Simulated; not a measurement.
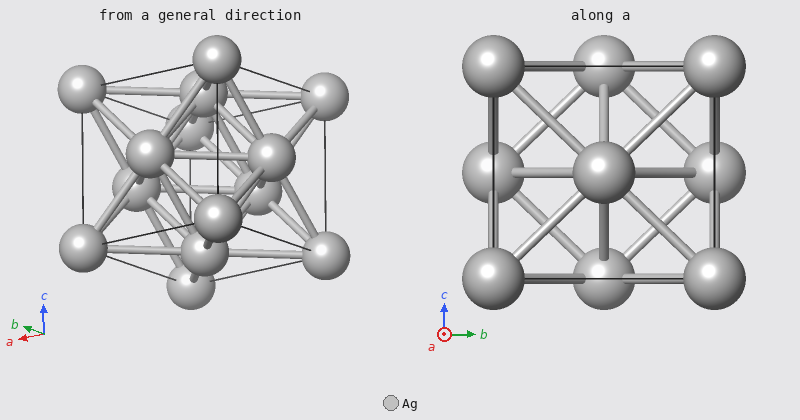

View from a general direction and along the a axis, drawn as a ball-and-stick model. Atoms at the boundary of the drawn cell (a repeat of the simulation cell) (the box) are drawn once for each face, edge or corner they touch.

Cell constants: a = 4.21 Å, b = 4.21 Å, c = 4.05 Å, α = 90.00°, β = 89.45°, γ = 90.00°.

Treated as bonds: Ag–Ag up to 3.26 Å (cut-off distances).

### What is the number of atoms per cell?

4 (silver), counting shared atoms by their share.

### How far does the bonding extend?

The bonds build a three-dimensional framework.

### Name the symmetric structure of which this is a distorted version.

Strictly the space group is C2/m (No. 12, within 0.01 Å). It is a distorted form of a face-centred cubic structure, space group Fm-3m (No. 225) within 0.25 Å: face-centred cubic (Cu type).

The cell started as a structure based on an entry of the Materials Project. The cell was then strained or its atoms displaced on purpose. It was run through an electronic-structure code as a DFT input.

The PBE single point behind this (2 atoms in its input) needed 4.8 s of wall time on 4 threads of Arm Neoverse V1, with a peak memory of 0.49 GiB. The host was shared with other jobs. The program was a development build.
